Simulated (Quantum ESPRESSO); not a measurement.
## SmNiC2: relaxation of cell and atoms (part 3 of 3)

SmNiC2 (4 atoms in the cell); Kohn-Sham DFT of a periodic cell, AM05, SSSP 1.3 efficiency PBE, spin-polarised (Quantum ESPRESSO 7.5); cutoff 748.31 eV, 5×5×5 k-mesh, fermi-dirac of 0.05 eV, collinear spins. The structure derives from a Materials Project entry.

Geometry of the input (Å; fractional positions):
```
3.7547  0.0000  0.0000
0.0000  2.2501  3.0250
0.0000  -2.2501  3.0250
Sm 0.0000  0.0004  0.0004
Ni 0.5000  0.6114  0.6114
C  0.5000  0.1501  0.4531
C  0.5000  0.4531  0.1501
```

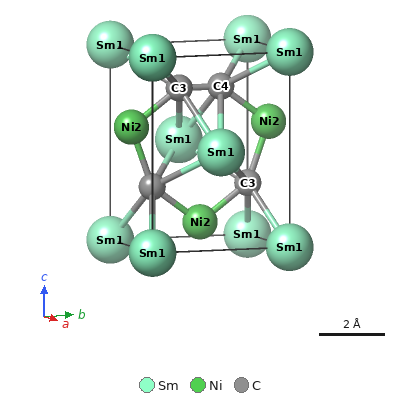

Figure 1. The input geometry (ball-and-stick view of the cell 2 times as large as that of the calculation, set on its symmetry axes, seen slightly off an axis; atoms are numbered from 1 in the order of the input).

What the program printed, continued
```
   -89.0133 -49.5770 -49.5533 -49.2217 -24.9822  -4.9503  -4.8923  -4.7268
    -0.1223   6.3507   8.2925   9.5939   9.9995  11.6015  11.8764  12.5244
    12.6894  13.2846  14.4541  14.4772  14.5125  14.5394  14.5528  14.5729
    14.6897  14.9688  17.1857  19.1541  20.5579  20.7005  21.2377  21.7120
    23.2444

 ------ SPIN DOWN ----------

          k = 0.0000 0.0000 0.0000 (  2359 PWs)   bands (ev):

   -89.0426 -49.6132 -49.5806 -49.2417 -22.5671  -2.7159  -2.6559  -2.6530
    -0.6819   6.8133   8.4033   9.8308  11.0592  11.5513  12.2429  12.5480
    13.1360  13.8899  15.6042  16.0027  16.4432  17.9892  18.1410  18.3352
    18.4281  18.5122  18.7477  19.0439  19.3881  19.8839  20.0390  21.2442
    21.8862

          k = 0.0000-0.1664 0.1259 (  2341 PWs)   bands (ev):

   -89.0426 -49.6133 -49.5807 -49.2417 -22.5546  -3.0416  -2.6827  -2.6285
    -0.3274   6.4774   8.5759  10.2284  10.6585  11.7744  12.3095  12.3971
    12.6123  13.6137  15.7477  16.4465  16.6480  18.0799  18.1484  18.2886
    18.4121  18.4918  18.7481  18.9458  19.7153  19.8131  20.0676  21.3904
    22.0268

          k = 0.0000-0.3328 0.2517 (  2346 PWs)   bands (ev):

   -89.0426 -49.6136 -49.5809 -49.2416 -22.5343  -3.5012  -2.6278  -2.6149
     0.1350   6.0053   9.0197  10.1185  10.4541  11.4818  12.1225  12.2881
    12.8383  13.5462  15.6039  16.2621  17.7452  18.0617  18.1397  18.3787
    18.4282  18.4766  18.7203  18.8378  19.8733  19.8880  20.9375  21.2616
    22.9898

          k = 0.0000 0.0000 0.2517 (  2335 PWs)   bands (ev):

   -89.0426 -49.6135 -49.5808 -49.2416 -22.5446  -3.0850  -2.7909  -2.6540
    -0.1567   7.1217   7.5806  10.5209  10.5274  11.7634  11.9800  12.4957
    12.7791  13.0770  16.2704  16.3510  16.4979  17.8482  18.0505  18.4101
    18.4275  18.4903  18.6946  18.7669  19.2001  20.5259  21.1073  22.1272
    22.3804

          k = 0.0000-0.1664 0.3776 (  2327 PWs)   bands (ev):

   -89.0426 -49.6137 -49.5809 -49.2416 -22.5250  -3.4507  -2.8198  -2.5998
     0.2152   6.5787   8.2486   9.9911  10.2596  11.8816  11.9730  12.0879
    12.8220  13.0738  16.2074  16.3192  17.3942  17.9475  18.0211  18.4061
    18.4377  18.5050  18.5608  18.7191  19.6294  21.3582  21.3630  22.2530
    22.4575

          k =-0.0000 0.4992-0.1259 (  2345 PWs)   bands (ev):

   -89.0426 -49.6137 -49.5809 -49.2416 -22.5231  -3.4702  -2.8866  -2.5954
     0.3097   6.3045   8.7974   9.8051   9.8706  11.8289  12.1804  12.2272
    13.0478  13.3344  15.6019  16.6021  17.5740  17.9688  18.1441  18.3525
    18.4147  18.4899  18.5378  18.7797  19.8989  20.9985  21.2057  22.3675
    22.5730

          k =-0.0000 0.3328 0.0000 (  2334 PWs)   bands (ev):

   -89.0426 -49.6135 -49.5808 -49.2416 -22.5414  -3.1562  -2.8681  -2.6471
     0.0055   6.2242   9.1053   9.9998  10.1727  11.7626  12.0269  12.4005
    13.0599  13.5105  15.8094  16.6709  17.2060  18.0390  18.1619  18.2112
    18.3363  18.4923  18.5816  18.8161  19.5848  20.2625  20.3357  21.2718
    22.3805

          k = 0.0000 0.0000 0.5034 (  2324 PWs)   bands (ev):

   -89.0426 -49.6139 -49.5810 -49.2416 -22.5080  -3.5390  -2.9964  -2.5494
     0.3853   7.4165   7.6747   9.6894   9.7425  11.5516  11.6011  11.8402
    12.6615  13.5508  16.5692  17.1334  17.7086  17.7726  17.9042  18.4165
    18.4319  18.4728  18.5267  18.8089  19.6309  20.4422  22.6720  22.7930
    24.0484

          k =-0.0000 0.6656-0.0000 (  2332 PWs)   bands (ev):

   -89.0426 -49.6139 -49.5810 -49.2416 -22.5067  -3.5289  -3.0613  -2.5466
     0.4436   7.2115   7.8635   9.5672   9.6094  11.7933  11.8085  12.0048
    12.5103  13.7343  15.8396  17.1873  17.6955  17.9855  17.9973  18.3827
    18.3932  18.4768  18.5367  18.9185  20.0756  20.9379  21.8358  23.3819
    23.9887

          k = 0.2012 0.0000 0.0000 (  2335 PWs)   bands (ev):

   -89.0426 -49.6132 -49.5806 -49.2419 -22.5537  -3.2905  -2.6242  -2.5621
    -0.1483   6.8744   8.5382   9.5721  10.2737  12.1718  12.1779  12.5043
    12.8900  13.9960  15.3107  15.8345  16.4356  17.8836  18.1771  18.4186
    18.4397  18.4863  18.5508  18.7386  19.1361  20.5978  21.3110  22.1505
    22.4730

          k = 0.2012-0.1664 0.1259 (  2340 PWs)   bands (ev):

   -89.0426 -49.6133 -49.5807 -49.2419 -22.5417  -3.2481  -2.8446  -2.5834
    -0.0103   6.5944   8.6854   9.8574  10.2331  12.0654  12.2244  12.3450
    12.6746  13.7115  15.3593  16.2940  16.9085  17.9491  18.1698  18.3684
    18.4163  18.4820  18.5880  18.8069  19.5386  20.4995  21.1144  21.7233
    22.4541

          k = 0.2012-0.3328 0.2517 (  2342 PWs)   bands (ev):

   -89.0426 -49.6135 -49.5808 -49.2418 -22.5220  -3.3962  -2.9508  -2.5754
     0.1467   6.1843   9.0226   9.9093  10.4319  11.3444  12.2816  12.3410
    12.8220  13.6074  15.1658  16.4576  17.8337  18.0028  18.1381  18.3314
    18.4193  18.5011  18.7692  18.9485  19.6923  20.7636  21.4504  21.7655
    22.6078

          k = 0.2012 0.0000 0.2517 (  2330 PWs)   bands (ev):

   -89.0426 -49.6135 -49.5808 -49.2418 -22.5317  -3.2230  -2.8235  -2.7531
     0.0588   7.0691   7.9161   9.8194  10.5114  11.9143  12.0873  12.3540
    12.8334  13.1658  15.6226  16.7187  16.8867  17.6749  18.0813  18.4071
    18.4425  18.4869  18.5323  19.0215  19.2528  20.5417  20.9694  22.1164
    24.6309

          k = 0.2012-0.1664 0.3776 (  2337 PWs)   bands (ev):

   -89.0426 -49.6137 -49.5809 -49.2418 -22.5128  -3.3544  -2.9115  -2.7574
     0.1848   6.6931   8.3058   9.6634  10.4202  11.7025  12.0859  12.2355
    12.7854  13.1892  15.7376  16.8024  17.3406  17.9116  18.0993  18.3293
    18.4265  18.4718  18.6061  18.9808  19.6512  21.0096  21.7223  22.4466
    23.1291

          k = 0.2012 0.4992-0.1259 (  2342 PWs)   bands (ev):

   -89.0426 -49.6137 -49.5809 -49.2418 -22.5110  -3.3562  -2.9194  -2.7957
     0.2179   6.3642   8.8580   9.6893   9.9568  11.8504  12.1573  12.3371
    12.9619  13.3283  15.3334  16.9768  17.7149  18.0644  18.0660  18.3132
    18.3987  18.4409  18.6288  19.1321  20.1423  20.6371  21.5616  21.8757
    23.1248

          k = 0.2012 0.3328 0.0000 (  2338 PWs)   bands (ev):

   -89.0426 -49.6135 -49.5808 -49.2418 -22.5289  -3.2062  -2.8631  -2.8130
     0.1189   6.3400   9.1811   9.7302   9.9217  11.9202  12.1377  12.3953
    12.9497  13.5829  15.2897  16.8663  17.5189  18.0671  18.0787  18.3191
    18.4019  18.4676  18.4771  19.0561  20.0810  20.3862  20.9640  21.1357
    22.1736

          k = 0.2012 0.0000 0.5034 (  2331 PWs)   bands (ev):

   -89.0426 -49.6139 -49.5810 -49.2418 -22.4960  -3.4146  -2.9502  -2.8167
     0.2443   7.3817   7.6473   9.4216  10.1745  11.3711  11.8773  12.1329
    12.6632  13.5517  16.2800  16.6171  17.8299  17.9466  18.0331  18.2708
    18.3603  18.5279  18.5329  19.2444  20.0250  21.5320  22.0659  22.5879
    23.7725

          k = 0.2012 0.6656-0.0000 (  2336 PWs)   bands (ev):

   -89.0426 -49.6139 -49.5810 -49.2418 -22.4949  -3.3999  -3.0058  -2.8060
     0.2647   6.9325   8.1137   9.5033   9.8865  11.6822  11.9931  12.2193
    12.5185  13.6628  15.7220  17.0317  17.8171  17.9977  18.1051  18.2528
    18.3551  18.4725  18.5959  19.2533  20.5446  21.3907  21.7478  22.4721
    24.4845

          k = 0.4025 0.0000 0.0000 (  2342 PWs)   bands (ev):

   -89.0426 -49.6132 -49.5806 -49.2422 -22.5319  -3.8921  -2.5720  -2.4793
     0.4608   6.9737   8.6962   9.3533   9.4177  11.9587  12.2639  12.6627
    12.8758  14.1766  14.8528  15.1366  16.8012  17.9767  18.2221  18.4086
    18.4563  18.4812  18.5683  18.6082  19.7752  21.0218  22.4047  22.4670
    23.7637

          k = 0.4025-0.1664 0.1259 (  2337 PWs)   bands (ev):

   -89.0426 -49.6133 -49.5807 -49.2422 -22.5205  -3.7504  -2.7576  -2.5169
     0.3149   6.8207   8.8882   9.2805   9.7273  12.1128  12.1649  12.3566
    12.8494  13.9264  14.6203  16.0912  17.2372  18.0055  18.2113  18.3435
    18.4207  18.4590  18.6384  18.8174  19.8704  21.0300  22.0240  22.7690
    23.2940

          k = 0.4025-0.3328 0.2517 (  2332 PWs)   bands (ev):

   -89.0426 -49.6135 -49.5808 -49.2421 -22.5021  -3.4874  -3.0939  -2.5148
     0.0329   6.5383   9.0740   9.4767  10.1891  11.3443  12.2941  12.7096
    12.9067  13.6157  14.5115  16.9370  17.6690  18.0637  18.2071  18.2937
    18.4437  18.4547  18.8882  19.1607  20.1220  21.1951  22.0293  22.2790
    22.6996

          k = 0.4025 0.0000 0.2517 (  2334 PWs)   bands (ev):

   -89.0426 -49.6134 -49.5807 -49.2422 -22.5108  -3.6668  -2.7392  -2.6904
     0.2587   6.9662   8.5563   9.2587  10.0747  11.8984  12.0922  12.5734
    12.8624  13.3280  15.4085  16.0485  16.4643  17.9808  18.1888  18.3282
    18.4244  18.5150  18.6036  18.7659  19.9081  21.3427  22.1526  23.1797
    23.6922

          k = 0.4025-0.1664 0.3776 (  2333 PWs)   bands (ev):

   -89.0426 -49.6136 -49.5809 -49.2421 -22.4928  -3.4316  -3.0542  -2.6881
     0.0407   6.6936   8.5849   9.4900  10.3336  11.5680  12.0555  12.6662
    12.9104  13.2452  14.9912  16.7942  17.2730  18.0815  18.1789  18.2687
    18.3900  18.5034  18.7115  19.0723  20.4551  21.5624  22.2179  22.8124
    23.3375

          k = 0.4025 0.4992-0.1259 (  2336 PWs)   bands (ev):

   -89.0426 -49.6136 -49.5809 -49.2421 -22.4915  -3.3710  -3.0786  -2.7212
    -0.0142   6.3111   9.0897   9.6815  10.0157  11.8231  12.0007  12.7112
    12.9524  13.2095  14.9443  17.2830  17.6014  18.0579  18.2014  18.2672
    18.3613  18.4364  18.8416  19.2245  20.6605  21.5641  21.9171  22.0977
    23.1491

          k = 0.4025 0.3328 0.0000 (  2335 PWs)   bands (ev):

   -89.0426 -49.6134 -49.5808 -49.2422 -22.5086  -3.5858  -2.8024  -2.7154
     0.1716   6.4632   9.3104   9.4481   9.6528  12.0074  12.0739  12.6046
    12.8481  13.7657  14.5334  16.9316  17.9160  18.0654  18.1529  18.3023
    18.3563  18.3781  18.6749  19.5964  19.8692  21.1932  21.7303  22.1301
    22.5884

          k = 0.4025 0.0000 0.5034 (  2325 PWs)   bands (ev):

   -89.0426 -49.6139 -49.5810 -49.2421 -22.4764  -3.2759  -3.1098  -2.8731
    -0.0415   6.9446   7.8168   9.6442  10.4190  11.3363  12.0357  12.6478
    12.8191  13.4526  15.1906  16.7928  17.7756  18.0586  18.1756  18.2574
    18.3256  18.5259  18.7071  19.6506  21.4236  21.8451  22.3572  22.8475
    23.0427

          k = 0.4025 0.6656-0.0000 (  2324 PWs)   bands (ev):

   -89.0426 -49.6139 -49.5810 -49.2421 -22.4756  -3.2314  -3.1154  -2.9077
    -0.0731   6.4435   8.3863   9.8254  10.1867  11.6581  11.9785  12.5112
    12.7976  13.3953  15.3407  16.9877  17.8462  18.0593  18.2059  18.2332
    18.2983  18.4882  18.7733  19.7302  21.5409  21.5865  22.0625  22.4262
    24.0805

     the Fermi energy is    14.7059 ev

!    total energy              =    -969.22547700 Ry
     estimated scf accuracy    <          2.3E-12 Ry
     smearing contrib. (-TS)   =      -0.00676740 Ry
     internal energy E=F+TS    =    -969.21870960 Ry

     The total energy is F=E-TS. E is the sum of the following terms:
     one-electron contribution =    -294.45127939 Ry
     hartree contribution      =     178.32890531 Ry
     xc contribution           =     -62.68775309 Ry
     ewald contribution        =    -343.48274296 Ry
     one-center paw contrib.   =    -446.92583948 Ry

     total magnetization       =     5.70 Bohr mag/cell
     absolute magnetization    =     5.83 Bohr mag/cell

     convergence has been achieved in  30 iterations

     Forces acting on atoms (cartesian axes, Ry/au):

     atom    1 type  1   force =    -0.00000000   -0.00000000   -0.00019638
     atom    2 type  2   force =    -0.00000000   -0.00000000   -0.00007465
     atom    3 type  3   force =     0.00000000   -0.00000574    0.00013551
     atom    4 type  3   force =     0.00000000    0.00000574    0.00013551

     Total force =     0.000284     Total SCF correction =     0.000002

     Computing stress (Cartesian axis) and pressure

          total   stress  (Ry/bohr**3)                   (kbar)     P=        0.05
   0.00000105   0.00000000   0.00000000            0.15        0.00        0.00
   0.00000000  -0.00000064   0.00000000            0.00       -0.09        0.00
   0.00000000  -0.00000000   0.00000069            0.00       -0.00        0.10

=------------------------------------------------------------------------------=
   JOB DONE.
=------------------------------------------------------------------------------=
```

Summary

```csv
quantity,value
outcome,converged
space group (tolerance 0.01 Å),Amm2 (38)
electrons treated,42
free energy,−13186.9844 eV
Fermi energy,14.706 eV
gap on the k-point mesh,none (metallic)
net moment of the cell,5.70 μB
integrated absolute moment,5.83 μB
pressure,0.01 GPa
final volume,50.24 Å³
largest force (length of the vector) at the end,0.005 eV/Å
final cell,"a = 3.732 Å, b = 3.740 Å, c = 3.740 Å, α = 74.21°, β = 90.00°, γ = 90.00°"
hardware,"1 thread of Intel Xeon (Granite Rapids), 12 GiB of memory available, shared host"
wall time,24 min
peak memory,0.65 GiB
```

Notes

Also noted for this run: potentials made for another functional. Points of doubt noted for this run: coarse mesh; potentials made for another functional.
